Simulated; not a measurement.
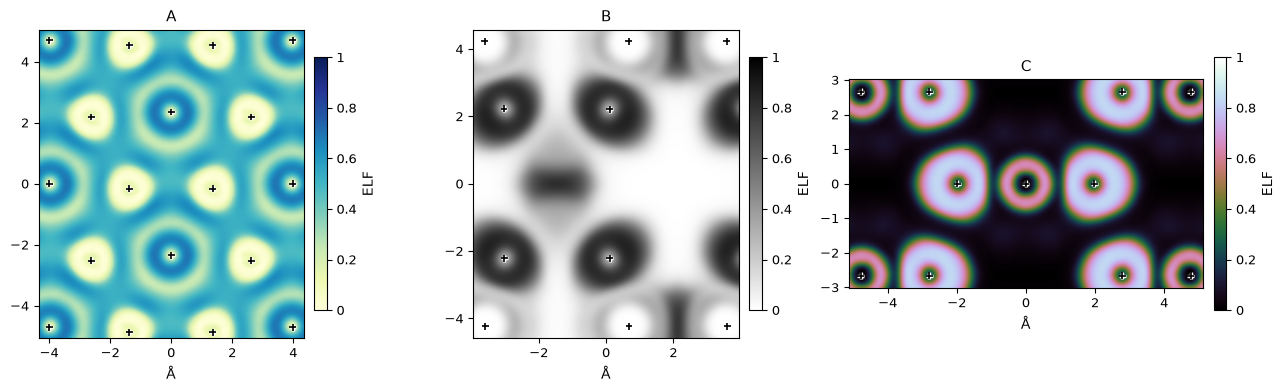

The ELF of 3 systems, each on a plane through atoms (crosses mark nuclei in the plane).

Level of theory: DFT PBEsol, scalar-relativistic, plane waves, PAW.

System 1: Al$_{2}$Ru, the (001) plane of the conventional cell. Space group C2/c; a cell that goes back to a database of computed crystals (as listed there, or changed since), not necessarily the ambient phase; not relaxed (largest force 1.4 eV/Å); computed pressure about 4 GPa in this cell; computed without spin polarisation.

System 2: Sn$_{3}$O$_{4}$, the (011̄) plane of the calculation cell. Space group P2/m; a cell that goes back to a database of computed crystals (as listed there, or changed since), not necessarily the ambient phase; computed pressure about −3 GPa in this cell.

```yaml
crystal:
  lattice:
    - [7.19130, 0.00000, 0.00000]
    - [0.00000, 5.85391, 0.00000]
    - [-0.01252, 0.00000, 6.10358]
  atoms:
    - { symbol: Sn, position: [0.79704, 0.50003, 0.25002] }
    - { symbol: Sn, position: [0.20296, 0.50003, 0.24998] }
    - { symbol: Sn, position: [0.20296, 0.49997, 0.74998] }
    - { symbol: Sn, position: [0.79704, 0.49997, 0.75002] }
    - { symbol: Sn, position: [0.50000, 0.00000, 0.00000] }
    - { symbol: Sn, position: [0.50000, 0.00000, 0.50000] }
    - { symbol: O, position: [0.71773, 0.27593, 0.99985] }
    - { symbol: O, position: [0.28227, 0.27593, 0.50015] }
    - { symbol: O, position: [0.28227, 0.72407, 0.00015] }
    - { symbol: O, position: [0.71773, 0.72407, 0.49985] }
    - { symbol: O, position: [0.28207, 0.27576, 0.00015] }
    - { symbol: O, position: [0.71793, 0.27576, 0.49985] }
    - { symbol: O, position: [0.71793, 0.72424, 0.99985] }
    - { symbol: O, position: [0.28207, 0.72424, 0.50015] }
```

System 3: TiO$_{2}$, the (110) plane of the conventional cell. Space group I4₁/amd; computed without spin polarisation.

```
Ti O
1.0
     3.77067    0.00000    0.00000
     0.00000    3.77067    0.00000
     0.00000    0.00000    9.54634
Ti O
4 8
Direct
  0.00000 0.00000 0.00000
  0.50000 0.50000 0.50000
  0.00000 0.50000 0.25000
  0.50000 0.00000 0.75000
  0.00000 0.00000 0.20762
  0.50000 0.50000 0.70762
  0.00000 0.50000 0.45762
  0.50000 0.00000 0.95762
  0.00000 0.50000 0.04238
  0.50000 0.00000 0.54238
  0.00000 0.00000 0.79238
  0.50000 0.50000 0.29238
```

Which map belongs to which system?

Panel A is system 1, Al$_{2}$Ru: the plane holds Al and Ru. Al–Ru (2.58 Å): the ELF is about 0.40 at the midpoint. Panel B is system 2, Sn$_{3}$O$_{4}$: the plane holds Sn and O. Sn–O (2.09 Å): the ELF peaks at about 0.80 in the valence shell of O, 0.6 Å from its nucleus, and is about 0.25 at the midpoint: no shared electron pair shows on this line. Panel C is system 3, TiO$_{2}$: the plane holds Ti and O. Ti–O (1.98 Å): the ELF peaks at about 0.85 in the valence shell of O, 0.6 Å from its nucleus, and is about 0.20 at the midpoint (no localised pair shows between them).

Wall-clock times: PBEsol cell relaxation (6 atoms), 11 s on 4 threads; PBEsol single point (6 atoms), 12 s on 2 threads; PBEsol relaxation (14 atoms), 1.8 min on 4 threads. They ran on Intel Xeon 6975P-C (Granite Rapids). Launch command of the longest: `dft run input.yaml --threads 4 --pin off --max-ram 10240MiB --backend cpu --events-out ev --progress --plain --runs-dir out`. Each time covers all that its run computed. The hosts were shared with other jobs. The program was a development build.
